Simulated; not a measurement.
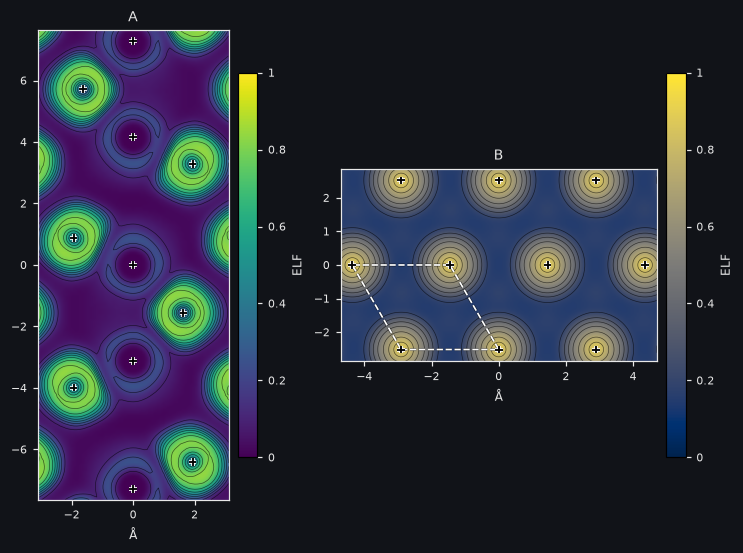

The ELF of 2 systems, each on a plane through atoms (crosses mark nuclei in the plane).

These are results of DFT r2SCAN, scalar-relativistic, plane waves, PAW, not measurements.

System 1: In₂O₃, the (100) plane of the conventional cell. Space group R-3c.

```
In O
1.0
     5.50787    0.00000    0.00000
    -2.75394    4.76996    0.00000
     0.00000    0.00000   14.56026
In O
12 18
Cartesian
  2.7540 1.5900 2.7723
  0.0000 3.1800 7.6258
  0.0000 0.0000 12.4792
  0.0000 3.1800 4.5079
  0.0000 0.0000 9.3612
  2.7540 1.5900 14.2146
  0.0000 0.0000 2.0811
  2.7540 1.5900 6.9345
  0.0000 3.1800 11.7880
  0.0000 3.1800 0.3457
  0.0000 0.0000 5.1990
  2.7540 1.5900 10.0524
  4.3874 1.5900 1.2133
  1.6335 3.1800 6.0668
  1.6335 0.0000 10.9202
  1.9372 3.0046 1.2133
  -0.8168 4.5946 6.0668
  -0.8167 1.4146 10.9202
  1.9372 0.1753 1.2133
  -0.8167 1.7653 6.0668
  1.9372 3.3553 10.9202
  3.8744 0.0000 3.6401
  1.1204 1.5900 8.4934
  -1.6335 3.1800 13.3470
  -1.9372 3.3553 3.6401
  3.5707 0.1753 8.4934
  0.8167 1.7653 13.3470
  0.8167 1.4146 3.6401
  3.5707 3.0046 8.4934
  0.8168 4.5946 13.3470
```

System 2: Ag, the (001) plane of the conventional cell. Space group P6₃/mmc.

```cif
data_structure
_symmetry_space_group_name_H-M 'P 1'
_symmetry_Int_Tables_number 1
_cell_length_a 2.9052
_cell_length_b 2.9052
_cell_length_c 9.4670
_cell_angle_alpha 90.000
_cell_angle_beta 90.000
_cell_angle_gamma 120.000
_cell_volume 69.20
loop_
_atom_site_label
_atom_site_type_symbol
_atom_site_fract_x
_atom_site_fract_y
_atom_site_fract_z
_atom_site_occupancy
Ag1 Ag 0.33333 0.66667 0.25000 1
Ag2 Ag 0.66667 0.33333 0.75000 1
Ag3 Ag 0.00000 0.00000 0.00000 1
Ag4 Ag 0.00000 0.00000 0.50000 1
```

Q: Match each panel to its system.

A: Panel A is system 1, In₂O₃: the plane holds In and O. In–O (2.13 Å): the ELF peaks at about 0.80 in the valence shell of O, 0.6 Å from its nucleus, and is about 0.15 at the midpoint (no shared electron pair shows on this line). Panel B is system 2, Ag: the plane holds Ag. Ag–Ag (2.91 Å): the ELF is about 0.15 at the midpoint; no localised pair shows between them.

Wall time of the runs: r2SCAN single point (4 atoms), 5.8 s on 2 threads of Intel Xeon 6975P-C (Granite Rapids); r2SCAN cell relaxation (10 atoms), 54 s on 2 threads of Intel Xeon Platinum 8488C (Sapphire Rapids). Launch command: `dft run input.yaml --threads 2 --pin off --max-ram 5120MiB --backend cpu --events-out ev --progress --plain --runs-dir out`. This isn't a like-for-like benchmark. The hosts were shared, so the times are rough. The program was a development build.
